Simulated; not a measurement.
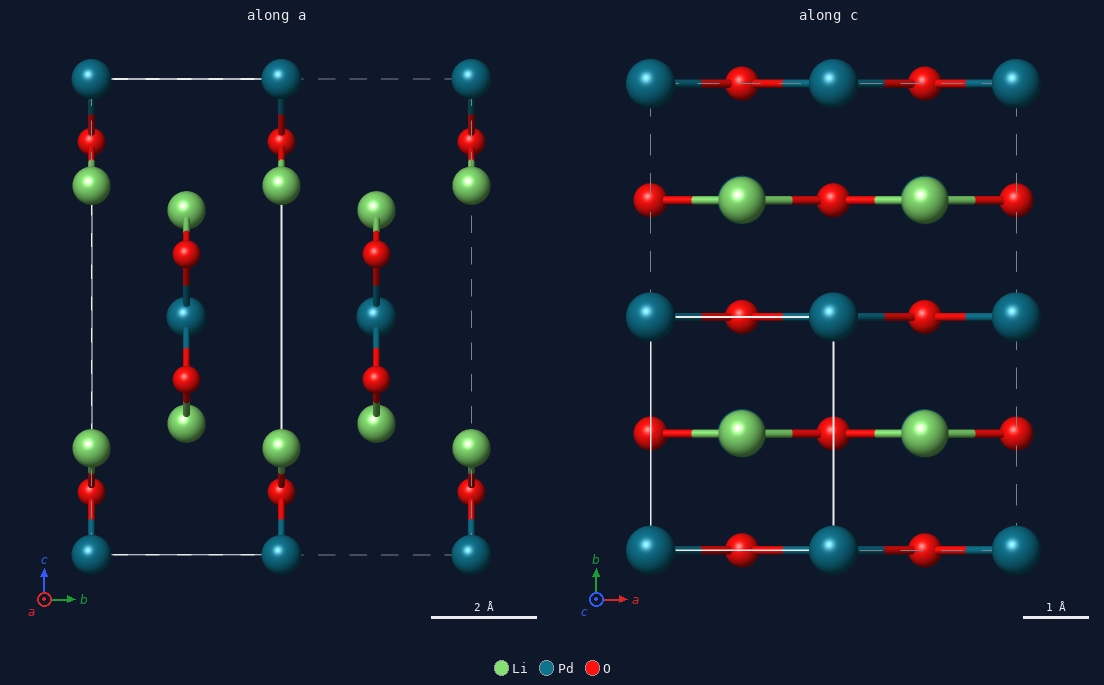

Ball-and-stick drawing of the structure, looking along the a axis and along the c axis. A 2×2×1 array of cells is drawn; the conventional unit cell has the solid edges.

Li2PdO2, space group Immm (No. 71), a = 2.84 Å, b = 3.62 Å, c = 9.07 Å, α = 90.00°, β = 90.00°, γ = 90.00°.

Calculation details: DFT PBE, scalar-relativistic, plane waves, PAW; a kinetic-energy cutoff of 420 eV, k-points about 0.23 Å⁻¹ apart, Gaussian smearing of 0.02 eV, no spin polarisation.

> Predict the gap.

A semiconductor at this level, with a gap of 2.24 eV on the k-mesh (the true edges may lie between mesh points, so the gap can be somewhat smaller).

> Would the cell expand or shrink if it could?

The computed pressure is 57.9 GPa (compressed: it would expand). The stress isn't hydrostatic: its largest component is 90.0 GPa in size.

The cell started as a structure as deposited in the Crystallography Open Database. The cell was then strained or its atoms displaced on purpose. It went into a calculation with the program.

At this level of theory the cell isn't at rest (compressed, at 58 GPa and forces up to 4.4 eV/Å), so its distances can differ from those at equilibrium, the more so the softer the solid.

The PBE single point behind this (5 atoms in its input) needed 17 s of wall time on one thread (processor not recorded). The program was a development build.
